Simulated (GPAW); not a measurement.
# MgSe (Fm-3m) in GPAW: reference runs

Aim: a first look at MgSe with PBEsol, on the cell as given and on a disturbed one.

Everything below comes from runs of GPAW 26.7.0. Logs are shortened: lines on timing, memory, paths and dates and some standing lists are left out, and cuts for length are marked. The log counts tension as positive stress, the text compression.

**1. The structure**

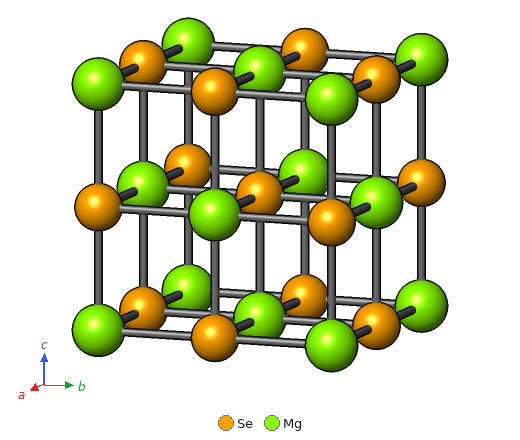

The structure, seen slightly off an axis (selenium orange, magnesium green).

**2. Single point, PBEsol**

Input file run.py:

```python
from ase import Atoms
from ase.dft.bandgap import bandgap
from ase.io import write
from ase.units import Bohr, GPa
from gpaw import GPAW, PW, setup_paths
from gpaw.elf import elf_from_dft_calculation

setup_paths.insert(0, '.')

atoms = Atoms(['Se', 'Mg'],
              cell=[[0.0, 2.7255, 2.7255],
                    [2.7255, 0.0, 2.7255],
                    [2.7255, 2.7255, 0.0]],
              scaled_positions=[[0.5, 0.5, 0.5],
                                [0.0, 0.0, 0.0]],
              pbc=True)

calc = GPAW(mode=PW(800),
            xc='PBEsol',
            kpts={'size': (8, 8, 8), 'gamma': True},
            occupations={'name': 'fermi-dirac', 'width': 0.05},
            nbands=16,
            convergence={'density': 1e-05, 'energy': 1e-05},
            maxiter=150,
            txt='gpaw.txt')
atoms.calc = calc
energy = atoms.get_potential_energy()
forces = atoms.get_forces()
stress = atoms.get_stress()
calc.write('gs.gpw')
write('result.traj', atoms)
print(f'Energy: {energy:.6f} eV')
print('Forces (eV/A):')
print(forces.round(4))
print('Stress (GPa):', (stress / GPa).round(3))
print('Fermi level:', round(calc.get_fermi_level(), 4), 'eV')
print(f'Gap: {bandgap(calc)[0]:.4f} eV, direct: {bandgap(calc, direct=True)[0]:.4f} eV')

# fields on the real-space grid
write('density.cube', atoms, data=calc.get_pseudo_density() * Bohr**3)
write('potential.cube', atoms, data=calc.get_electrostatic_potential())
write('elf.cube', atoms, data=elf_from_dft_calculation(calc).data)
```

Potentials or basis: PAW data sets generated in the run's folder for this functional, pw.

The run is started by

```
$ gpaw-setup -f PBEsol Mg Se
$ OMP_NUM_THREADS=1 python run.py
```

gpaw.txt:

```text
__  _  _
 | _ |_)|_||  |
 |__||  | ||/\| - 26.7.0

Input parameters:
  mode=PW(ecut=800.0),
  convergence={'density': 1e-05, 'energy': 1e-05},
  kpts=MonkhorstPack(size=(8, 8, 8), gamma=True),
  maxiter=150,
  nbands=16,
  occupations=Occupations(name='fermi-dirac', width=0.05),
  xc=XC(name='PBEsol')

Diagonalizing LCAO Hamiltonian
Converting LCAO to pw mode

                Se

       Mg

Atoms  # Å, Bohr magnetons
|   | symbol |        x |        y |        z |    initial magnetic moments |
|---|--------|----------|----------|----------|-----------------------------|
| 0 |     Se | 2.725500 | 2.725500 | 2.725500 | ( 0.0000,  0.0000,  0.0000) |
| 1 |     Mg | 0.000000 | 0.000000 | 0.000000 | ( 0.0000,  0.0000,  0.0000) |

Unit cell  # Å
| periodic |        x |        y |        z |  lengths |    angles |
|----------|----------|----------|----------|----------|-----------|
|      yes | 0.000000 | 2.725500 | 2.725500 | 3.854439 | 60.000000 |
|      yes | 2.725500 | 0.000000 | 2.725500 | 3.854439 | 60.000000 |
|      yes | 2.725500 | 2.725500 | 0.000000 | 3.854439 | 60.000000 |

Number of symmetries: 48
Symmetry operations  # r_c * U_cc + t_c -> r_c
|    | kind |            matrix            |
|----|------|------------------------------|
|  0 |  σ   |  1, 0, 0,  1, 0,-1,  1,-1, 0 |
|  1 |  C2  |  1, 0, 0,  1,-1, 0,  1, 0,-1 |
|  2 |  E   |  1, 0, 0,  0, 1, 0,  0, 0, 1 |
|  3 |  σ   |  1, 0, 0,  0, 0, 1,  0, 1, 0 |
|  4 |  C4  |  1, 0,-1,  1, 0, 0,  1,-1, 0 |
|  5 |  S6  |  1, 0,-1,  1,-1, 0,  1, 0, 0 |
|  6 |  σ   |  1, 0,-1,  0, 1,-1,  0, 0,-1 |
|  7 |  C3  |  1, 0,-1,  0, 0,-1,  0, 1,-1 |
|  8 |  S6  |  1,-1, 0,  1, 0, 0,  1, 0,-1 |
|  9 |  C4  |  1,-1, 0,  1, 0,-1,  1, 0, 0 |
| 10 |  C3  |  1,-1, 0,  0,-1, 1,  0,-1, 0 |
| 11 |  σ   |  1,-1, 0,  0,-1, 0,  0,-1, 1 |
| 12 |  σ   |  0, 1, 0,  1, 0, 0,  0, 0, 1 |
| 13 |  C4  |  0, 1, 0,  0, 1,-1, -1, 1, 0 |
| 14 |  C3  |  0, 1, 0,  0, 0, 1,  1, 0, 0 |
| 15 |  S6  |  0, 1, 0, -1, 1, 0,  0, 1,-1 |
| 16 |  C2  |  0, 1,-1,  1, 0,-1,  0, 0,-1 |
| 17 |  σ   |  0, 1,-1,  0, 1, 0, -1, 1, 0 |
| 18 |  S4  |  0, 1,-1,  0, 0,-1,  1, 0,-1 |
| 19 |  C4  |  0, 1,-1, -1, 1, 0,  0, 1, 0 |
| 20 |  C3  |  0, 0, 1,  1, 0, 0,  0, 1, 0 |
| 21 |  σ   |  0, 0, 1,  0, 1, 0,  1, 0, 0 |
| 22 |  S6  |  0, 0, 1,  0,-1, 1, -1, 0, 1 |
| 23 |  C4  |  0, 0, 1, -1, 0, 1,  0,-1, 1 |
| 24 |  S4  |  0, 0,-1,  1, 0,-1,  0, 1,-1 |
| 25 |  C3  |  0, 0,-1,  0, 1,-1,  1, 0,-1 |
| 26 |  C2  |  0, 0,-1,  0,-1, 0, -1, 0, 0 |
| 27 |  S6  |  0, 0,-1, -1, 0, 0,  0,-1, 0 |
| 28 |  S4  |  0,-1, 1,  1,-1, 0,  0,-1, 0 |
| 29 |  C4  |  0,-1, 1,  0, 0, 1, -1, 0, 1 |
| 30 |  C2  |  0,-1, 1,  0,-1, 0,  1,-1, 0 |
| 31 |  σ   |  0,-1, 1, -1, 0, 1,  0, 0, 1 |
| 32 |  C3  |  0,-1, 0,  1,-1, 0,  0,-1, 1 |
| 33 |  S6  |  0,-1, 0,  0, 0,-1, -1, 0, 0 |
| 34 |  S4  |  0,-1, 0,  0,-1, 1,  1,-1, 0 |
| 35 |  C2  |  0,-1, 0, -1, 0, 0,  0, 0,-1 |
| 36 |  C2  | -1, 1, 0,  0, 1, 0,  0, 1,-1 |
| 37 |  S6  | -1, 1, 0,  0, 1,-1,  0, 1, 0 |
| 38 |  S4  | -1, 1, 0, -1, 0, 1, -1, 0, 0 |
| 39 |  C3  | -1, 1, 0, -1, 0, 0, -1, 0, 1 |
| 40 |  S6  | -1, 0, 1,  0, 0, 1,  0,-1, 1 |
| 41 |  C2  | -1, 0, 1,  0,-1, 1,  0, 0, 1 |
| 42 |  C3  | -1, 0, 1, -1, 1, 0, -1, 0, 0 |
| 43 |  S4  | -1, 0, 1, -1, 0, 0, -1, 1, 0 |
| 44 |  C2  | -1, 0, 0,  0, 0,-1,  0,-1, 0 |
| 45 |  i   | -1, 0, 0,  0,-1, 0,  0, 0,-1 |
| 46 |  σ   | -1, 0, 0, -1, 1, 0, -1, 0, 1 |
| 47 |  C2  | -1, 0, 0, -1, 0, 1, -1, 1, 0 |

BZ-sampling:
  Number of BZ points: 512
  Number of IBZ points: 29

  Monkhorst-Pack size: [8, 8, 8]
  Monkhorst-Pack shift: [0.0625, 0.0625, 0.0625]

K-points  # in reciprocal-cell coordinates
|     |                                coordinates |     weight |
|-----|--------------------------------------------|------------|
|   0 | (  0.00000000,   0.00000000,   0.00000000) | 0.00195312 |
|   1 | (  0.12500000,   0.12500000,   0.00000000) | 0.01171875 |
|   2 | (  0.12500000,   0.12500000,   0.12500000) | 0.01562500 |
|   3 | (  0.25000000,   0.12500000,   0.12500000) | 0.02343750 |
|   4 | (  0.25000000,   0.25000000,   0.00000000) | 0.01171875 |
|   5 | (  0.25000000,   0.25000000,   0.12500000) | 0.04687500 |
|   6 | (  0.25000000,   0.25000000,   0.25000000) | 0.01562500 |
|   7 | (  0.37500000,   0.25000000,  -0.37500000) | 0.04687500 |
|   8 | (  0.37500000,   0.25000000,   0.12500000) | 0.04687500 |
|   9 | (  0.37500000,   0.25000000,   0.25000000) | 0.04687500 |
| ... |                                            |            |
|  28 | (  0.50000000,   0.50000000,   0.50000000) | 0.00781250 |

Plane wave coefficients: 2120
Cutoff: 800.0 eV

Spin-components: 1 (collinear spins)
Bands:           16
Projectors:      10
Spin-degeneracy: 2
Datatype:        complex128

Parallelization:
  kpt:    1
  domain: 1
  band:   1

Density:
  Valence electrons: 16.0
  Components: 1
  Grid points: [27 27 27]
  Charge: 0.0  # |e|

Potential:
  Grid points: [27 27 27]

species:
  Se:
    name:    Selenium
    Z:       34.0
    valence: 6
    core:    28
    charge:  0.0  # [|e|]
    compensation charges:
      type: gauss
      rc: 0.27  # [Å]
      lmax: 2
    cutoffs:
      filter: 1.77  # [Å]
      core: 2.67  # [Å]
    projectors
    | kind |    occ | energy [eV] | rcut [Å] |
    |------|--------|-------------|----------|
    |   4s |  2.000 |     -17.281 |    0.847 |
    |   4p |  4.000 |      -6.511 |    1.005 |
    |    s |        |       9.930 |    0.847 |
    |    p |        |      20.700 |    1.005 |
    |    d |        |       0.000 |    0.847 |

    Using partial waves for Se as LCAO basis

  Mg:
    name:    Magnesium
    Z:       12.0
    valence: 10
    core:    2
    charge:  0.0  # [|e|]
    compensation charges:
      type: gauss
      rc: 0.33  # [Å]
      lmax: 2
    cutoffs:
      filter: 1.86  # [Å]
      core: 0.54  # [Å]
    projectors
    | kind |    occ | energy [eV] | rcut [Å] |
    |------|--------|-------------|----------|
    |   2s |  2.000 |     -79.588 |    1.090 |
    |   3s |  2.000 |      -4.679 |    1.090 |
    |   2p |  6.000 |     -46.550 |    1.085 |
    |   3p |  0.000 |      -1.306 |    1.085 |
    |    d |        |       0.000 |    1.037 |

    Using partial waves for Mg as LCAO basis

Reference energy: -71496.016937  # eV

eigensolver:
  PPCG
  Converge bands: occupied
  niter=2

density mixing:
  MSR1-Mixer
  Pratt-step length: 0.05
  Maximum mixing coefficient: 0.75
  Old densities: 10
  SVD Regularization: 0.005
  Good broyden scale: 1.0
  Trust region scale: 1.0
  Backstep threshold: 4.0
  History deletion threshold: 6.0
  Fourier metric: weight=20.0, sigma=0.015

occupation numbers:
  Fermi-Dirac:
    width: 0.0500  # eV

poisson solver:
  ecut: 6400.0  # eV

xc functional:
  name: PBEsol with 2 nearest neighbor stencil

convergence criteria:
[... 6 lines left out ...]
|iter     | |      energy | eigst |  dens |
|---------|-|-------------|-------|-------|
|iter:   1| |   -8.423104 | -0.07 |       |
|iter:   2| |   -8.382357 | -2.36 | -1.20 |
|iter:   3| |   -8.203553 | -1.96 | -1.24 |
|iter:   4| |   -8.204604 | -3.50 | -1.85 |
|iter:   5| |   -8.205002 | -4.30 | -2.30 |
|iter:   6| |   -8.205008 | -6.02 | -3.46 |
|iter:   7| |   -8.205008c| -7.13 | -3.96 |
|iter:   8| |   -8.205008c| -8.53c| -4.85 |
|iter:   9| |   -8.205008c| -9.00c| -5.62c|

Converged in 9 steps
Energy contributions relative to reference atoms: (reference = -71496.016937)

Energy contributions:
  Kinetic:           9.504081
  Coulomb:          -7.942598
  Zero:             -0.058624
  External:          0.000000
  Xc:               -9.707867
  Entropy:          -0.000000
  Spinorbit:         0.000000
  ----------------------------
  Free energy:      -8.205008
  Extrapolated:     -8.205008

dipole moment: (-7.827399, -7.827399, -7.827399)  # |e|*Ang

Fermi level: 5.779
Eigenvalues  # (at kpt = [0.000, 0.000, 0.000])
| band index |      eig [eV] | occ [0-2] |
|------------|---------------|-----------|
|          0 |       -70.227 |     2.000 |
|          1 |       -37.198 |     2.000 |
|          2 |       -37.198 |     2.000 |
|          3 |       -37.198 |     2.000 |
|          4 |        -8.091 |     2.000 |
|          5 |         4.870 |     2.000 |
[... 8 lines left out ...]
|         14 |        15.686 |     0.000 |
|         15 |        16.093 |     0.000 |

Gap: 1.778 eV
Transition (v -> c):
  (s=0, k=0, n=7, [0.00, 0.00, 0.00]) -> (s=0, k=24, n=8, [0.50, 0.50, 0.00])
Direct/indirect transitions are different
Direct gap: 2.515 eV
Transition at: (s=0, k=0, n=7, [0.00, 0.00, 0.00])

Forces  # eV/Ang
|       x |        y |       z |
|---------|----------|---------|
| 0.00000 |  0.00000 | 0.00000 |  # Se   0
| 0.00000 | -0.00000 | 0.00000 |  # Mg   1

Stress tensor  # eV/Ang^3
|         x |         y |         z |
|-----------|-----------|-----------|
| -0.000007 | -0.000000 |  0.000000 |
| -0.000000 | -0.000007 |  0.000000 |
|  0.000000 |  0.000000 | -0.000007 |

# Writing to gs.gpw (mode='')
```

It took 13 s on 1 thread of Intel Xeon 6975P-C (Granite Rapids), shared host; peak memory 0.17 GiB.

What came out:

```yaml
Free_energy: -8.2050 eV
Pressure: 0.0 GPa
Band_gap_on_the_k_mesh: 1.78 eV, indirect (least direct gap 2.52 eV)
```

Levels at points of the mesh, in eV from the valence-band top:
| k point | band 6 | band 7 | band 8 | band 9 | band 10 | band 11 |
| --- | --- | --- | --- | --- | --- | --- |
| (0.00, 0.00, 0.00) | 0.00 | 0.00 | 0.00 | 2.52 | 7.35 | 7.35 |
| (0.50, 0.50, 0.00) | -4.31 | -1.80 | -1.80 | 1.78 | 3.85 | 11.64 |
| (0.50, 0.50, 0.50) | -4.99 | -0.59 | -0.59 | 3.71 | 6.06 | 6.06 |

Axes a, b and c in the maps are those of the conventional cell.

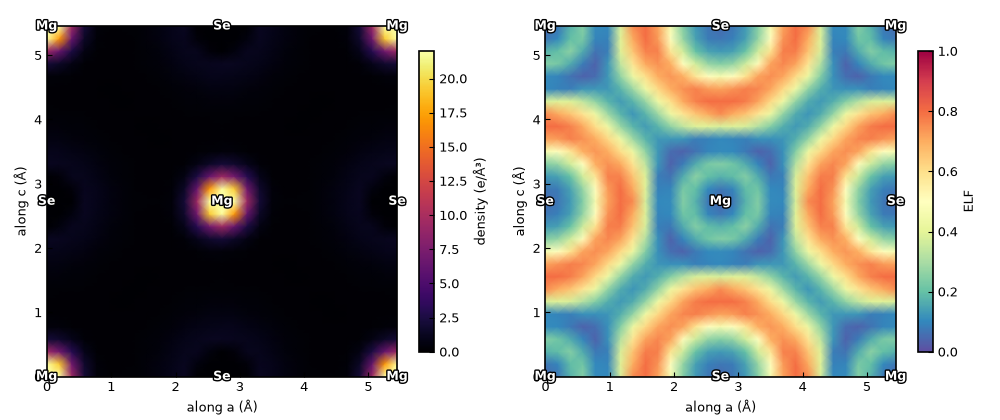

Density (left) and ELF (right) in the ac plane at y = 0.000 (fractional), which holds Se and Mg. Only atoms in the plane are labelled; the density scale stops at 22.01 e/Å³. Both are smooth PAW fields of the valence electrons: close to the nuclei they are not physical.

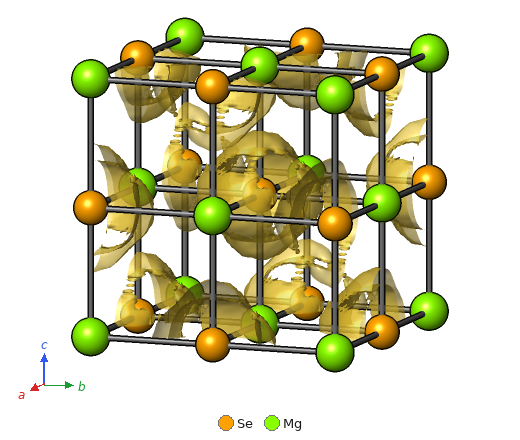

Surface of ELF = 0.74, just under the lower of the main maxima, in one cell; it is cut at the cell's faces.

The highest ELF values outside the cores: 0.80 on the Se–Mg line, 1.2 Å from Se.

**3. Single point, PBEsol (atoms moved at random, drawn with an rms of 0.05 Å)**

run.py, as its differences from that of step 2:

```diff
@@ -3,5 +3,4 @@
 from ase.io import write
-from ase.units import Bohr, GPa
+from ase.units import GPa
 from gpaw import GPAW, PW, setup_paths
-from gpaw.elf import elf_from_dft_calculation
 
@@ -13,4 +12,4 @@
                     [2.7255, 2.7255, 0.0]],
-              scaled_positions=[[0.5, 0.5, 0.5],
-                                [0.0, 0.0, 0.0]],
+              scaled_positions=[[0.486907, 0.504546, 0.497568],
+                                [0.003217, -0.009171, -0.008489]],
               pbc=True)
@@ -37,6 +36 @@
 print(f'Gap: {bandgap(calc)[0]:.4f} eV, direct: {bandgap(calc, direct=True)[0]:.4f} eV')
-
-# fields on the real-space grid
-write('density.cube', atoms, data=calc.get_pseudo_density() * Bohr**3)
-write('potential.cube', atoms, data=calc.get_electrostatic_potential())
-write('elf.cube', atoms, data=elf_from_dft_calculation(calc).data)
```

Potentials or basis: PAW data sets generated in the run's folder for this functional, pw.

The run is started by

```
$ gpaw-setup -f PBEsol Mg Se
$ OMP_NUM_THREADS=1 python run.py
```

Wall time 91 s (1 thread of Intel Xeon 6975P-C (Granite Rapids), shared host); peak memory 0.4 GiB.

The run converged. Its results:

```yaml
Free_energy: -8.2004 eV
Pressure: 0.1 GPa
Largest_force: 0.153 eV/Å
Band_gap_on_the_k_mesh: 1.78 eV, indirect (least direct gap 2.51 eV)
```

Forces in eV/Å, atoms in the order of the input:
```
Se  -0.135  0.069  0.017
Mg   0.135 -0.069 -0.017
```

Stress tensor (GPa, compression positive):
```
 0.26  0.02  0.00
 0.02  0.05  0.00
 0.00  0.00 -0.02
```

Levels at points of the mesh, in eV from the valence-band top:
```
           k point  band 6  band 7  band 8  band 9  band 10  band 11
(0.00, 0.00, 0.00)   -0.01    0.00    0.00    2.51     7.35     7.35
(0.00, 0.00, 0.50)   -4.99   -0.59   -0.59    3.71     6.06     6.06
(0.00, 0.50, 0.00)   -4.99   -0.59   -0.59    3.71     6.06     6.06
(0.00, 0.50, 0.50)   -4.31   -1.80   -1.80    1.78     3.85    11.64
(0.50, 0.00, 0.00)   -4.98   -0.59   -0.59    3.71     6.06     6.06
(0.50, 0.00, 0.50)   -4.31   -1.80   -1.80    1.78     3.85    11.64
(0.50, 0.50, 0.00)   -4.31   -1.80   -1.80    1.78     3.85    11.64
(0.50, 0.50, 0.50)   -4.99   -0.59   -0.59    3.71     6.06     6.06
```

A k mesh can miss the band edges.
